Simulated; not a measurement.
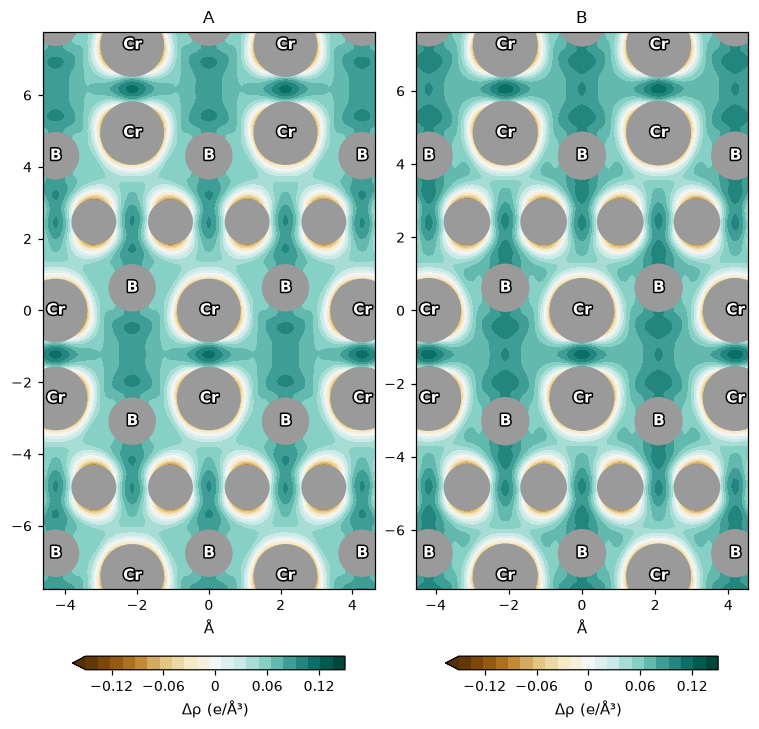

Cr2B: deformation density on the (010) plane of the conventional cell at two volumes, with the same fractional coordinates and one colour scale. Grey discs cover the cores. Panel A has 106 % of the volume of panel B.

Space group Fddd; computed without spin polarisation. The cell comes from a database of computed structures, not from a measurement.

The calculation used DFT PBE, scalar-relativistic, plane waves, PAW.

**What changes between the database cell and the scaled one?**

The pressure is 5 GPa in B and −11 GPa in A.
The rearranged charge is 0.32 e an atom in B and 0.32 e in A.

Timing: of two timed runs behind this (inputs of 12 atoms), the shorter took 96 s of wall time and the longer 1.7 min, on 4 threads of Arm Neoverse N1. The hosts were shared with other jobs. The program was a development build.
